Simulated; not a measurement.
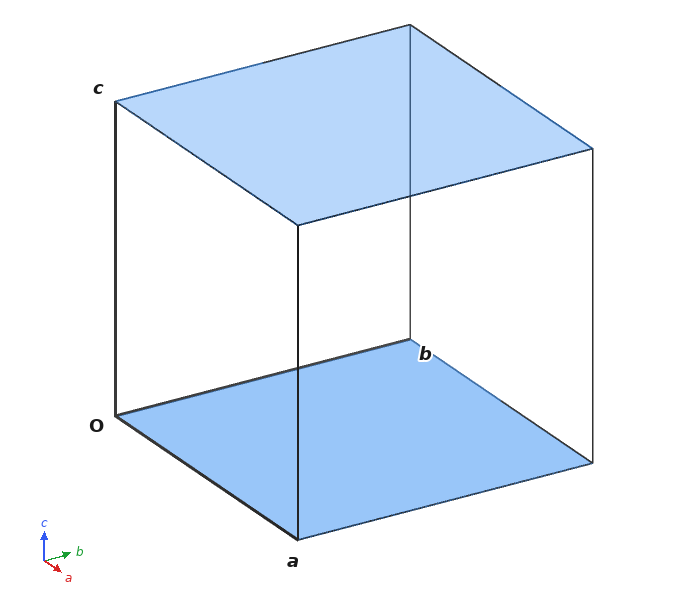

Every member of one family of equally spaced planes, hx + ky + lz = a whole number, that cuts the unit cell is shaded (one member passes through the origin O). Crystal: CdTe, the input geometry of an electronic-structure calculation (not necessarily at equilibrium). Symmetry computed with spglib at a tolerance of 0.002 Å; standard conventional cell.

a = 6.564 Å, b = 6.564 Å, c = 6.564 Å, α = 90.00°, β = 90.00°, γ = 90.00°.

**Index the planes.**

(0 0 1); the opposite sign names the same planes. The member next to the origin meets the axes a never, b never, c at 1.

**What is the spacing?**

d = 6.564 Å.

Run time: the run behind this (2 atoms in its input) took 20 s of wall time on one thread (processor not recorded). The program was a development build.
